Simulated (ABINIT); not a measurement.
**YSb: geometry relaxation (part 3 of 3)**

YSb (Fm-3m, 2 atoms in the cell); Kohn-Sham DFT of a periodic cell, LDA, JTH PAW LDA v2.0, no spin polarisation (ABINIT 10.8.3); cutoff 435.38 eV, 6×6×6 k-mesh, fermi-dirac of 0.05 eV. The structure derives from an entry of the Crystallography Open Database.

Geometry of the input (Å; fractional positions):
```
0.0000  3.0950  3.0950
3.0950  0.0000  3.0950
3.0950  3.0950  0.0000
Sb 0.0000  0.0000  0.0000
Y  0.5000  0.5000  0.5000
```

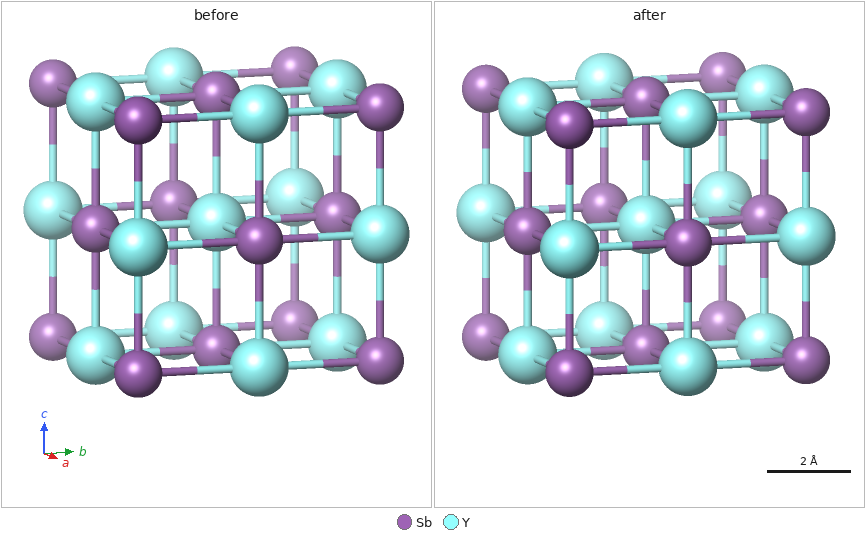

*Before (left) and after (right) the relaxation, at one scale (ball-and-stick view of the cell 4 times as large as that of the calculation, set on its symmetry axes, seen slightly off an axis).*

The energy falls by 46.7 meV per cell of the calculation in 4 geometry steps. All forces vanish by symmetry, so only the cell relaxes. The atoms keep their places relative to the cell (all moves are under 0.005 Å). The drawn cell changes as follows: a = b = c 6.190 → 6.060 Å (−2.1 %); the volume changes by −6.2 %. Distances before and after: Sb1–Y2 3.095 → 3.030 Å. The space group stays Fm-3m (No. 225). (Atoms are counted from 1 in the order of the input.)

Summary

```tsv
quantity	value
outcome	converged
space group (tolerance 0.01 Å)	Fm-3m (225)
electrons treated	26
free energy	−3312.7063 eV
Fermi energy	7.708 eV
gap on the k-point mesh	none (metallic)
pressure	0.00 GPa
final volume	55.63 Å³
largest force (length of the vector) at the end	under 0.001 eV/Å
final cell	a = 4.285 Å, b = 4.285 Å, c = 4.285 Å, α = 60.00°, β = 60.00°, γ = 60.00°
hardware	4 threads of Arm Neoverse V2, 24 GiB of memory available, shared host
wall time	19 s (CPU time 77 s)
peak memory	0.36 GiB
```
